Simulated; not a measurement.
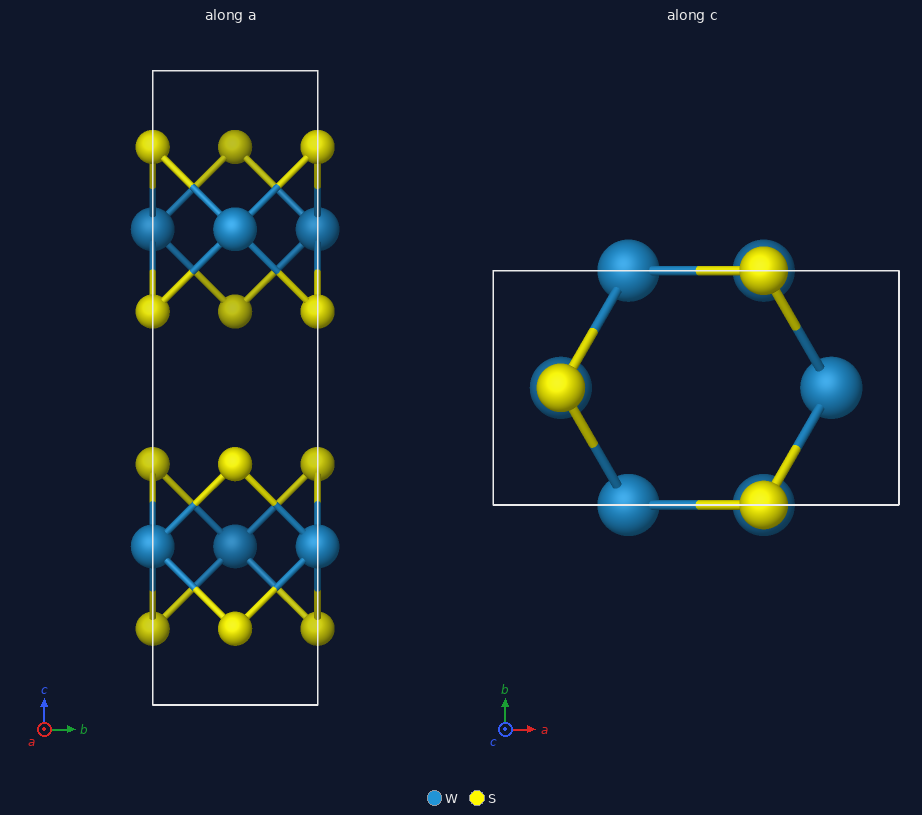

A ball-and-stick rendering, viewed along the a axis and along the c axis. The frame is the conventional unit cell; atoms at its boundary are shown with their periodic copies.

WS2, space group C2/m (No. 12), a = 5.46 Å, b = 3.15 Å, c = 12.14 Å, α = 90.00°, β = 92.15°, γ = 90.00°.

Electronic-structure method: unnamed code, DFT PBE+D3(BJ), scalar-relativistic, plane waves, PAW. Parameters: plane-wave cutoff 420 eV, k-points about 0.19 Å⁻¹ apart, Gaussian smearing of 0.05 eV, no spin polarisation.

Does it come out as a metal, or with a gap?

A semiconductor at this level, with a gap of 0.88 eV on the k-mesh (the true edges may lie between mesh points, so the gap can be somewhat smaller).

What pressure does the calculation give for this cell?

The computed pressure is 0.3 GPa (compressed: it would expand). The stress isn't hydrostatic: its largest component is 6.0 GPa in size.

It goes back to a structure as deposited in the Crystallography Open Database. The cell was then strained or its atoms displaced on purpose. An electronic-structure calculation with the program was run on it.

At this level of theory the cell isn't at rest (force components up to 0.6 eV/Å), so its distances can differ from those at equilibrium, the more so the softer the solid.

The PBE+D3(BJ) single point behind this (6 atoms in its input) needed 30 s of wall time on one thread of Intel Xeon Platinum 8259CL (Skylake/Cascade Lake), with a peak memory of 0.69 GiB. Command: `dft run input.yaml --threads 1 --pin off --max-ram 2560MiB --backend cpu --events-out ev --progress --plain --runs-dir out`. The host was shared, so the time is rough. The program was a development build.
